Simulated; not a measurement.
The input:

```
crystal:
  lattice:
    - [4.4653444451, 0.0, 0.0]
    - [0.0, 4.4653444451, 0.0]
    - [0.0, 0.0, 4.4653444451]
  atoms:
    - { symbol: Al, position: [0.0, 0.0, 0.0] }
    - { symbol: Ga, position: [0.5, 0.5, 0.0] }
    - { symbol: Ga, position: [0.5, 0.0, 0.5] }
    - { symbol: Ga, position: [0.0, 0.5, 0.5] }
    - { symbol: "N", position: [0.7553510551, 0.7553510551, 0.2446489449] }
    - { symbol: "N", position: [0.7553510551, 0.2446489449, 0.7553510551] }
    - { symbol: "N", position: [0.2446489449, 0.7553510551, 0.7553510551] }
    - { symbol: "N", position: [0.2446489449, 0.2446489449, 0.2446489449] }
basis:
  ecutwfc: 500
kpoints:
  mp_grid: { grid: [6, 6, 6] }
  band_path:
    path:
      - [[0.0, 0.0, 0.0], [0.0, 0.5, 0.0], [0.5, 0.5, 0.0], [0.0, 0.0, 0.0], [0.5, 0.5, 0.5], [0.0, 0.5, 0.0]]
      - [[0.5, 0.5, 0.5], [0.5, 0.5, 0.0]]
    npoints: 14
hamiltonian:
  xc: r2scan
scf:
  occupations: { method: gaussian, width: 0.02 }
  n_extra_bands: 20
output:
  forces: true
  stress: true
  eigenvalues: true
  populations: true
  dos: { projected: true, de: 0.02, nscf_kmesh: { grid: [9, 9, 9] } }
  bader: true
  write_density: true
  write_potential: true
  elf: true
  volumetric_format: npy
```

Launched with:
```bash
dft run input.yaml --threads 2 --pin off --max-ram 5120MiB --backend cpu --events-out ev --progress --plain --runs-dir out
```

What does the calculation give for the electronic structure?

There is a gap; over the k points computed it is 2.82 eV. By projected weight, the top eV of the valence band is N (90 %). The upper group of valence states starts about 6.9 eV under the valence-band top (which lies at −1.4 eV on this axis), with a gap beneath it; it holds about 24 electrons a cell.

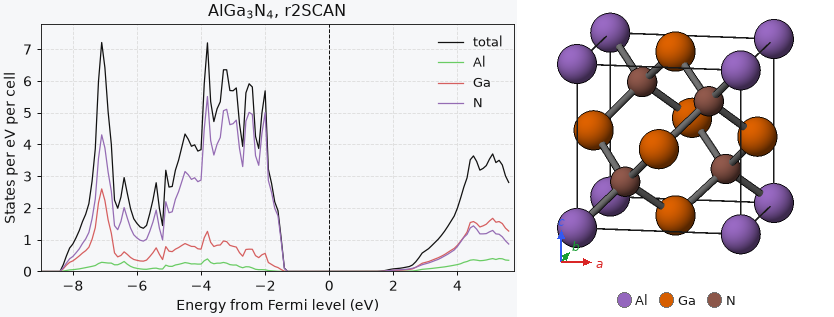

Density of states, beside the structure. Energies are counted from the Fermi level. The partial curves are projected on Löwdin-orthogonalised atomic shells.

The r2SCAN single point behind this (8 atoms in its input) took 2.9 min of wall time on 2 threads of Intel Xeon at 2.5 GHz (Skylake/Cascade Lake), with a peak memory of 0.7 GiB. The host was shared with other jobs. The program was a development build.
